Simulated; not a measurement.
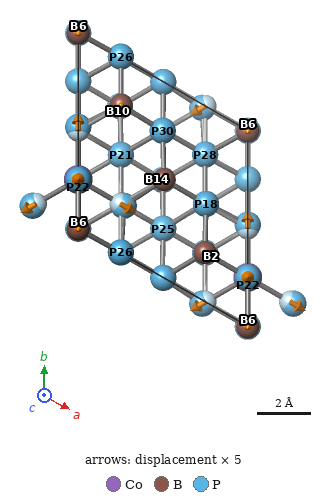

This is a relaxation of a defect cell of composition CoB₁₅P₁₆. The starting structure is drawn faded, the final one solid; orange arrows show the displacements, 5 times their true length.

A ball-and-stick model of the cell of the calculation, seen along the c axis.

Case: Co on a B site (a), charge +0, atoms relaxed at the host's cell.

Method: DFT PBE, scalar-relativistic, plane waves, PAW. Settings: plane-wave cutoff 420 eV; k-point mesh 2 × 2 × 2; occupations gaussian; smearing width 0.01 eV; mesh shifted by (0.5, 0.5, 0.5); collinear spin; atoms relaxed in a fixed cell; force threshold 0.025 eV/Å; at most 45 steps.

Question: Which element moves most?

Answer: Phosphorus: up to 0.15 Å, against 0.03 Å for boron.

Question: Describe the change and its energy.

Answer: The largest moves, 0.15 Å, are those of P atoms. By element the largest moves are P 0.15 Å, B 0.03 Å. Co stays in place. The cell doesn't change. Among the contacts that change: Co–P 1.969 → 2.115 Å, B–P 1.969 → 1.954 Å. Bond angles that change, for instance: P–B–P 109.5° → 105.8°, Co–P–B 109.5° → 106.0°, B–P–B 109.5° → 112.7°. The energy falls by 0.970 eV per cell of the calculation in 3 geometry steps. Largest force component: 2 eV/Å at the start, 0.012 eV/Å at the end.

Limits of the set-up: the k-point mesh may be coarse for a cell with partly filled bands; the periodic images lie only 7.9 Å apart, so the values are limited by the cell's size.

Run time: a run of the PBE relaxation behind this (32 atoms in its input) took 47 s (wall time) on 4 threads of Arm Neoverse V1, with a peak memory of 1.1 GiB. Command: `dft run input.yaml --threads 4 --pin off --max-ram 6144MiB --backend cpu --events-out ev --progress --plain --runs-dir out`. The machine was shared with other jobs. The program was a development build.
